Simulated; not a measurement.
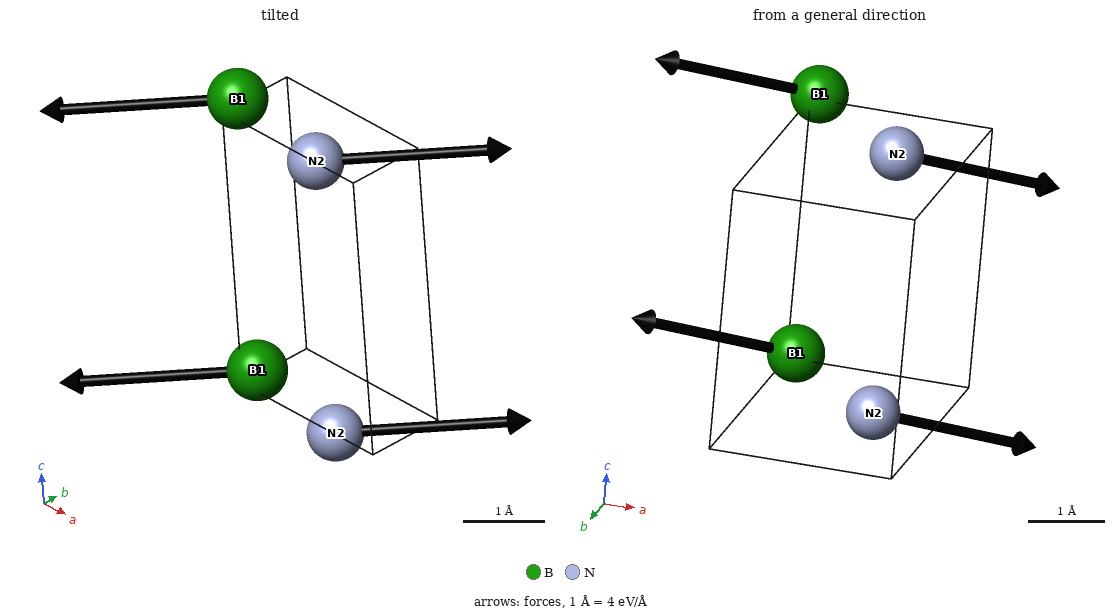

View slightly off an axis and from a general direction, drawn as a spheres-only model. The box is the cell (the run's own, in a reduced setting); atoms on or close to its faces, edges and corners are drawn wherever they repeat. The arrows are the computed forces on the atoms.

System: BN. Setup: DFT PBE, scalar-relativistic, plane waves, PAW; 420 eV cutoff, k-points about 0.25 Å⁻¹ apart, Gaussian smearing of 0.02 eV, no spin polarisation.

Question: Do the forces show a relaxed structure?

Answer: No. The atoms still feel forces of up to about 8.7 eV/Å, far above a usual threshold of 0.01 to 0.03 eV/Å.

Question: Which atom is furthest from force balance?

Answer: B1 and N2, about 8.7 eV/Å.

It derives from a structure listed in the Materials Project. The cell was then strained or its atoms displaced on purpose. The program was used for an electronic-structure calculation on it.

The PBE single point behind this (2 atoms in its input) needed 9.3 s of wall time on one thread (processor not recorded). Command: `dft run input.yaml --threads 1 --pin off --max-ram 1331MiB --backend cpu --events-out ev --progress --plain --runs-dir out`. The program was a development build.
